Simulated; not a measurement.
```cif
data_structure
_symmetry_space_group_name_H-M 'P 1'
_symmetry_Int_Tables_number 1
_cell_length_a 4.8380
_cell_length_b 4.8380
_cell_length_c 4.8380
_cell_angle_alpha 90.000
_cell_angle_beta 90.000
_cell_angle_gamma 90.000
_cell_volume 113.24
loop_
_atom_site_label
_atom_site_type_symbol
_atom_site_fract_x
_atom_site_fract_y
_atom_site_fract_z
_atom_site_occupancy
Be1 Be 0.50000 0.50000 0.00000 1
Be2 Be 0.00000 0.50000 0.50000 1
Be3 Be 0.00000 0.00000 0.00000 1
Be4 Be 0.50000 0.00000 0.50000 1
S1 S 0.75000 0.75000 0.25000 1
S2 S 0.25000 0.75000 0.75000 1
S3 S 0.25000 0.25000 0.25000 1
S4 S 0.75000 0.25000 0.75000 1
```

Space group F-43m.

Method: DFT PBEsol, scalar-relativistic, plane waves, PAW.

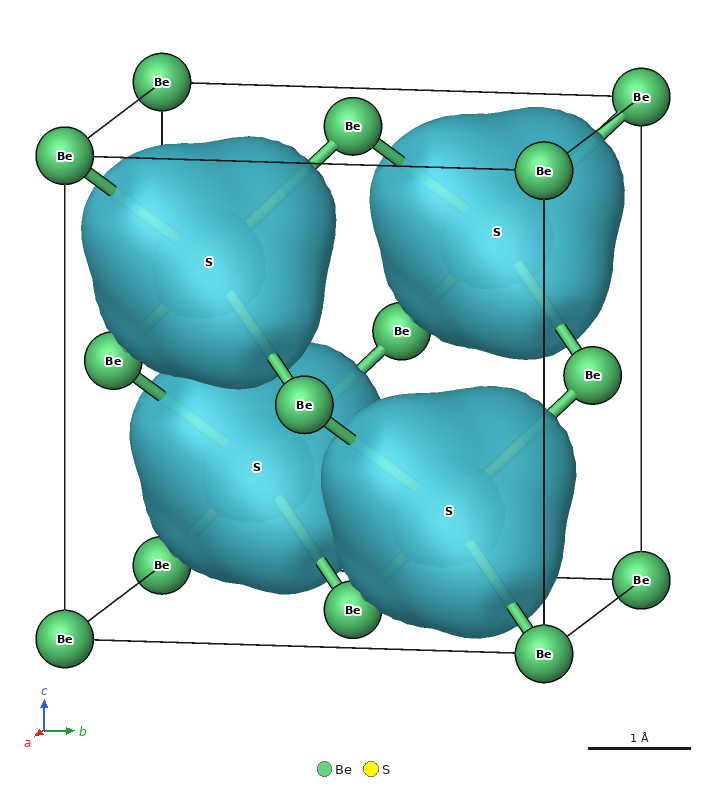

BeS. Isosurface of the electron localisation function at 0.7 (cyan), seen slightly off an axis. Core shells and regions of very low density are left out. Sticks mark near contacts.

In a PAW calculation such maps are meaningful between the atoms, not at the nuclei.

### Where are the electrons localised?

The ELF exceeds this value in four regions wrapped around S (the valence shell of each), counted in one cell of 8 atoms. Regions shared between cells count once. Along the contacts the grid gives the following. Be–S (2.09 Å): the ELF peaks at about 0.95 between the atoms, as expected for a shared but strongly polarised pair.

Timing: a run of the PBEsol cell relaxation behind this (2 atoms in its input) took 2.5 s of wall time on one thread of Intel Xeon 6975P-C (Granite Rapids). The command was `dft run input.yaml --threads 1 --pin off --max-ram 1228MiB --backend cpu --events-out ev --progress --plain --runs-dir out`. The host was shared, and the program was a development build.
